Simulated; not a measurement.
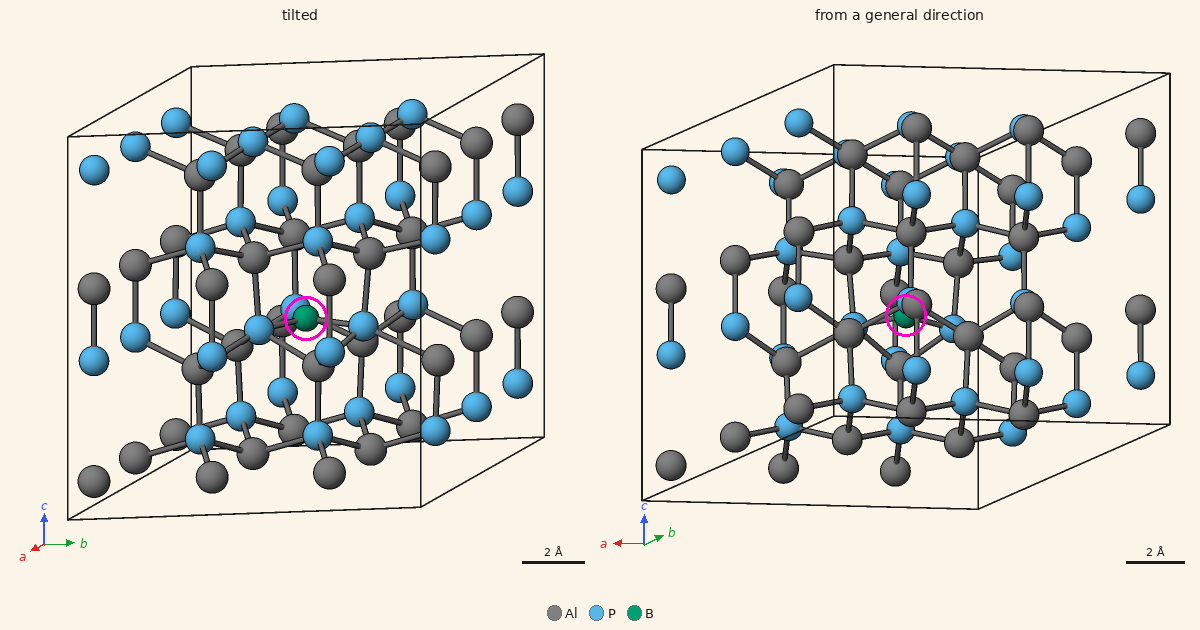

Crystal structure, ball-and-stick style, seen slightly off an axis and from a general direction. The frame is the supercell; atoms at its boundary are shown with their periodic copies. The host is AlP, in a cell of 72 sites, and the cell carries a charge of +2. A ring marks the defect's site.

Identify the point defect.

An interstitial boron atom. It is bonded to three P in a trigonal planar arrangement at about 2.0 Å.

Results below were computed with DFT PBE, scalar-relativistic, plane waves, PAW; the settings were a kinetic-energy cutoff of 420 eV, k-mesh 1×1×1, Gaussian smearing of 0.01 eV, collinear spins.

Does the defective cell carry a moment?

Yes, a net moment of 1.0 μB per cell in this solution.

The atoms were relaxed in the host's cell with DFT PBE, scalar-relativistic, plane waves, PAW.

A run of the PBE relaxation behind this (73 atoms in its input) needed 2.8 min on 4 threads of Arm Neoverse N1, with a peak memory of 2.1 GiB. The machine was shared, and the program was a development build.
